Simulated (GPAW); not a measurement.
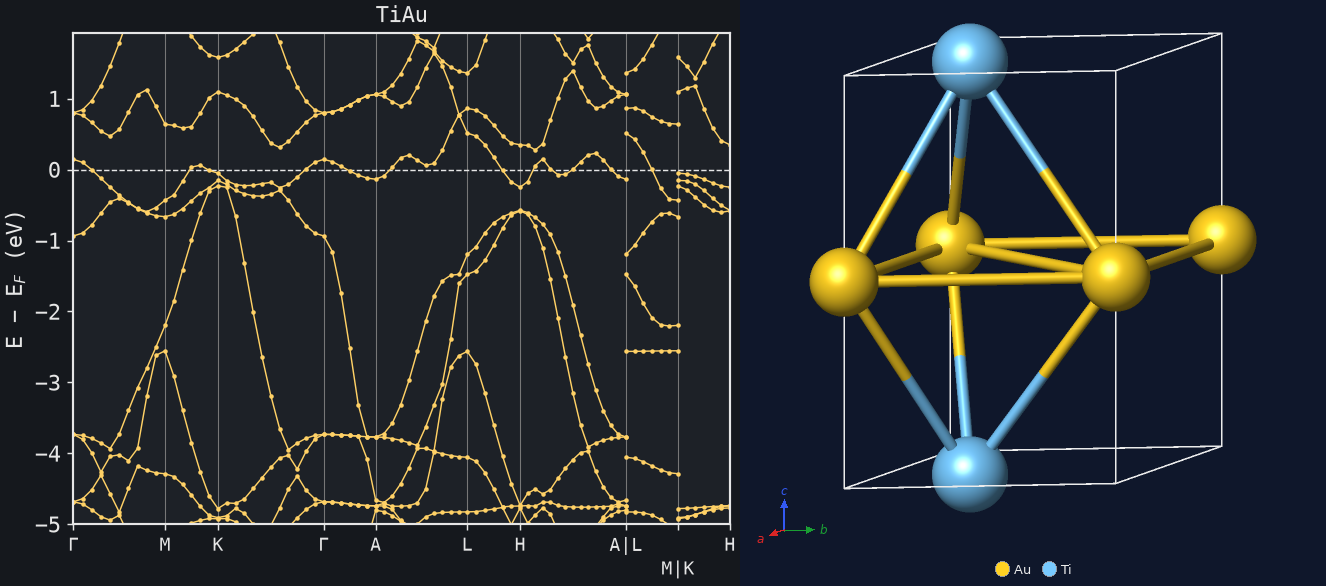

Band structure, beside the structure. Energies are counted from the Fermi level.

The GPAW input:

```python
from ase import Atoms
from ase.dft.bandgap import bandgap
from ase.io import write
from ase.units import GPa
from gpaw import GPAW, PW

atoms = Atoms(['Au', 'Ti'],
              cell=[[2.9864759274, 0.0, 0.0],
                    [-1.4932379637, 2.5863640209, 0.0],
                    [0.0, 0.0, 4.554018]],
              scaled_positions=[[0.3333333333, 0.6666666667, 0.5],
                                [0.0, 0.0, 0.0]],
              pbc=True)

calc = GPAW(mode=PW(600),
            xc='LDA',
            kpts={'size': (8, 8, 5), 'gamma': True},
            occupations={'name': 'fermi-dirac', 'width': 0.05},
            nbands=24,
            convergence={'density': 1e-05, 'energy': 1e-05},
            maxiter=150,
            txt='gpaw.txt')
atoms.calc = calc
energy = atoms.get_potential_energy()
forces = atoms.get_forces()
stress = atoms.get_stress()
calc.write('gs.gpw')
write('result.traj', atoms)
print(f'Energy: {energy:.6f} eV')
print('Forces (eV/A):')
print(forces.round(4))
print('Stress (GPa):', (stress / GPa).round(3))
print('Fermi level:', round(calc.get_fermi_level(), 4), 'eV')
print(f'Gap: {bandgap(calc)[0]:.4f} eV, direct: {bandgap(calc, direct=True)[0]:.4f} eV')

path = atoms.cell.bandpath('GMKGALHA,LM,KH', npoints=80, eps=1e-4)
bs_calc = calc.fixed_density(kpts=path, symmetry='off', nbands=35,
                             convergence={'bands': 'CBM+6.0', 'eigenstates': 1e-6}, txt='bands.txt')
bs = bs_calc.band_structure()
bs.write('bs.json')
print(f'Gap on the path: {bandgap(bs_calc)[0]:.4f} eV')
```

System: TiAu, space group P-6m2 (No. 187), 2 atoms in the cell.

GPAW 26.7.0; LDA, the program's PAW data sets (release 1.2.1) made for this functional, no spin polarisation, no spin-orbit coupling, 8×8×5 k mesh, 600 eV cutoff, Fermi-Dirac smearing of 0.05 eV.

Is there a gap at the Fermi level?

A metal: 1 band crosses the Fermi level along this path.

Spin-orbit coupling is left out, which matters for Au. With so many states at the Fermi level a magnetic or distorted state may lie lower. The k mesh is thin for a metal, so its Fermi level is uncertain. The cell is at −11 GPa in this functional. Most measured crystals of this composition in the Crystallography Open Database have another space group (No. 51). Bands are joined in order of energy, so crossings between the computed points show as kinks or gaps.

Run time: the LDA band structure behind this (2 atoms in its input) took 45 s (wall time) on one thread of Arm Neoverse V2. The host was shared, so the time is rough.
